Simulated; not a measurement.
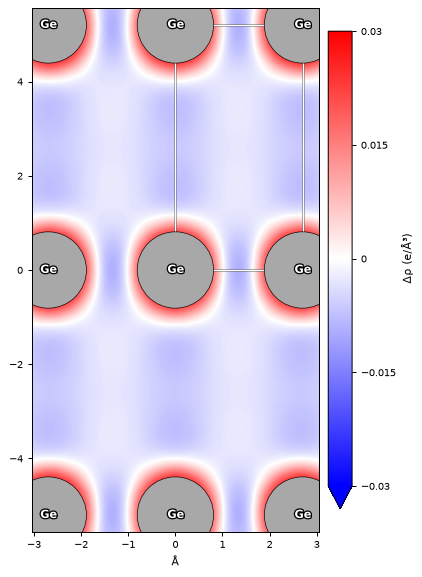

Ge. Difference of the valence pseudo-densities of two functionals at the same geometry, on the (110) plane of the calculation cell: LDA less HSE06.

Space group Cmmm; a cell that goes back to a database of computed crystals (as listed there, or changed since), not necessarily the ambient phase.

Both computed with an electronic-structure code (plane waves, PAW), on the same k-point mesh. Grey discs cover the atomic cores.

### What does the difference map show?

Against HSE06, LDA gives more density around Ge (+0.010 e/Å³ on average at 1.0 Å from the nucleus), less density in the space between the atoms (−0.005 e/Å³ on average) and a change of −0.009 e/Å³ at the midpoint of Ge–Ge.

Time and hardware: of two timed runs behind this, the shorter needed 1.1 s of wall time and the longer 10 s, on 2 threads of Arm Neoverse V2. The hosts were shared, and the program was a development build.
